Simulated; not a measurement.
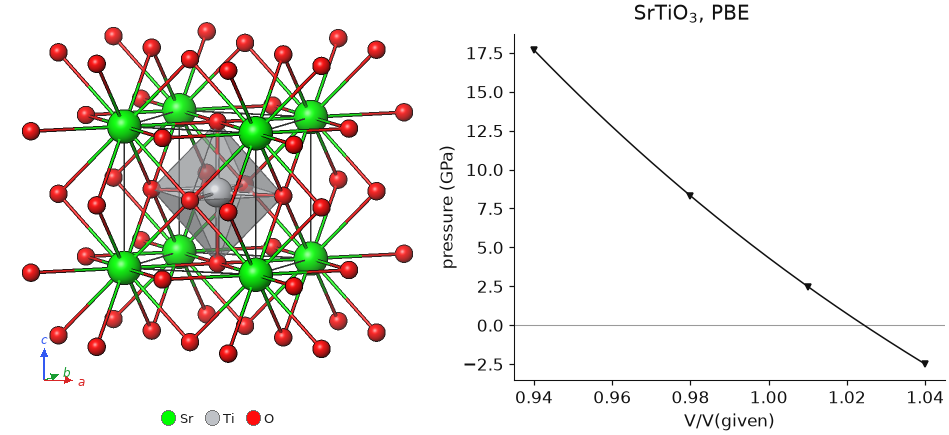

Plotted: pressure against V/V(given) for SrTiO₃, space group Pm-3m (No. 221). The conventional cell is drawn beside the plot.

Structure:
```xyz
5
Lattice="3.9050 0.0000 0.0000 0.0000 3.9050 0.0000 0.0000 0.0000 3.9050" Properties=species:S:1:pos:R:3 pbc="T T T"
Sr    0.0000    0.0000    0.0000
Ti    1.9525    1.9525    1.9525
O     0.0000    1.9525    1.9525
O     1.9525    0.0000    1.9525
O     1.9525    1.9525    0.0000
```

Method: periodic Kohn-Sham DFT of a crystal at fixed atoms, scaled to the stated factor times the given cell; pressure positive in compression. Level: PBE.

```json
{"setting": "method", "value": "frozen-core PAW"}
{"setting": "relativity", "value": "scalar"}
{"setting": "k mesh", "value": "7×7×7"}
{"setting": "occupations", "value": "Fermi–Dirac"}
{"setting": "smearing width", "value": "0.05 eV"}
{"setting": "wave cutoff", "value": "420 eV"}
{"setting": "PAW set", "value": "soft_2"}
```

V(given) is 11.91 Å³/atom.

From this curve and the settings, what does the calculation give for the largest field gradient Vzz at the same points?

The largest field gradient Vzz rises from 0.663 1e21 V/m² at V/V(given) 0.94 to 1.683 1e21 V/m² at 1.04.

```tsv
V/V(given)	largest field gradient Vzz (1e21 V/m²)
0.94	0.663
0.98	1.091
1.01	1.397
1.04	1.683
```

Cost: 4 timed runs behind this (inputs of 5 atoms) took 3.8 to 4.2 s of wall time each, on 2 threads of Intel Xeon Platinum 8259CL (Skylake/Cascade Lake). Launch command: `dft run input.yaml --threads 2 --pin off --max-ram 6144MiB --backend cpu --events-out ev --progress --plain --runs-dir out`. The hosts were shared with other jobs. The program was a development build.
